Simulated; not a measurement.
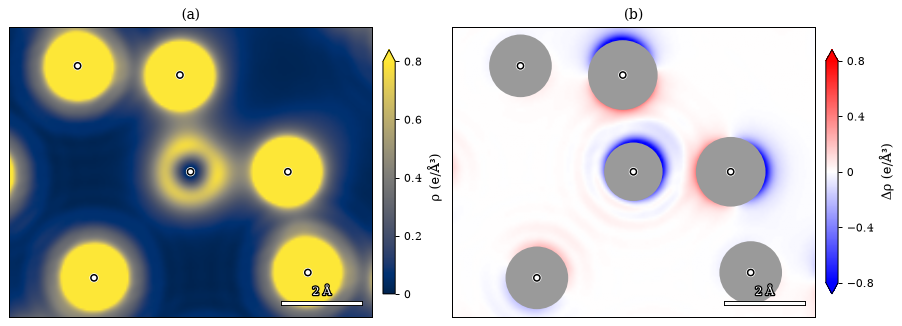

A point defect in InSe, in a 64-site supercell (relaxed): (a) valence pseudo-density and (b) its difference from the perfect crystal, on a plane through the defect site (centre) and two of its neighbours; periodic copies of the defect may show near the edges. Circles mark nuclei; grey discs cover the cores in (b).

Host space group R3m; k mesh 2×1×1, Gaussian smearing of 0.05 eV; spin-polarised. Periodic copies of the defect are only 8.0 Å apart, so its states may overlap. The defect started at one place with small seeded moments; other sites and spin states weren't tried.

Method: DFT PBE, scalar-relativistic, plane waves, PAW.

### Which defect is it: a selenium vacancy, interstitial Li or P on a selenium site?

P on a selenium site: the site holds an atom whose density differs from that of its host twins. Counted by group (filled d shells left out), the cell holds 1 valence electron fewer than the perfect one, and no moment. The electron count is odd, yet no moment remains: both spins share partly filled bands (by smearing, or filled at some k-points only), which isn't shown to be the ground state.

Run times: 4.1 min (neutral defect) and 40 s (perfect supercell), on 8 threads of Arm Neoverse V1, with other jobs on the host.
